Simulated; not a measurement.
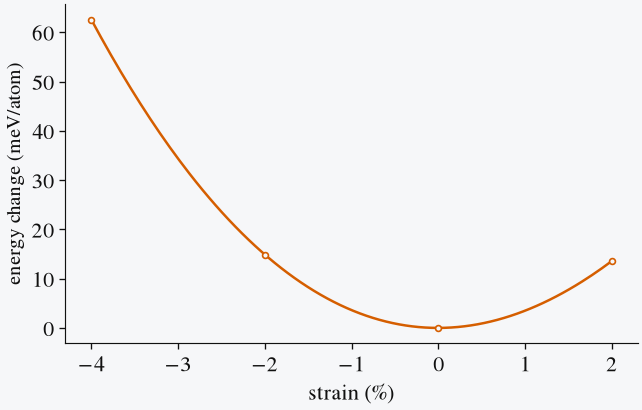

The plot gives the computed energy change against strain for CrB, space group Cmcm (No. 63).

Structure:
```xyz
8
Lattice="2.9039 0.0000 0.0000 0.0000 7.7952 0.0000 0.0000 0.0000 2.9011" Properties=species:S:1:pos:R:3 pbc="T T T"
Cr    0.0000    1.1325    0.7253
Cr    1.4520    2.7651    2.1758
Cr    1.4520    5.0301    0.7253
Cr    0.0000    6.6628    2.1758
B     0.0000    3.3907    0.7253
B     1.4520    0.5069    2.1758
B     1.4520    7.2883    0.7253
B     0.0000    4.4045    2.1758
```

Calculation: energy, stress and cell of a relaxed crystal along a series of strains, atoms and what the cell freedom names relaxed within the symmetry; stress is positive in compression; plane waves with PAW datasets, Γ-centred k mesh; energies extrapolated to zero smearing. Level: r2SCAN, no spin polarisation.

wave cutoff 500 eV; k mesh 12×6×12; occupations Gaussian; smearing width 0.1 eV; strain kind biaxial in the ab plane; cell freedom length and tilt of c free.

From this curve and the settings, what does the calculation give for the volume change, c/a and stress xx at the same points?

The volume change rises from −5.63 % at strain −4 % to 2.97 % at 2 %. The c/a falls from 1.0656 at strain −4 % to 0.9693 at 2 %. The stress xx falls from 28.96 GPa at strain −4 % to −11.91 GPa at 2 %, and changes sign near 0 %.

| strain (%) | volume change (%) | c/a | stress xx (GPa) |
| --- | --- | --- | --- |
| −4 | −5.63 | 1.0656 | 28.96 |
| −2 | −2.90 | 1.0307 | 13.78 |
| 0 | 0.00 | 0.9990 | 0.01 |
| 2 | 2.97 | 0.9693 | −11.91 |

Keep in mind: no spin polarisation, a magnetic state may lie lower.

Wall-clock times with 8 atoms in the input: r2SCAN single point, 76 s; r2SCAN cell relaxation (3 runs), 6 to 6.5 min each. They ran on one thread of Arm Neoverse V1. Launch command: `dft run input.yaml --threads 1 --pin off --max-ram 2560MiB --backend cpu --events-out ev --progress --plain --runs-dir out`. Each time covers all that its run computed. The hosts were shared with other jobs. The program was a development build.
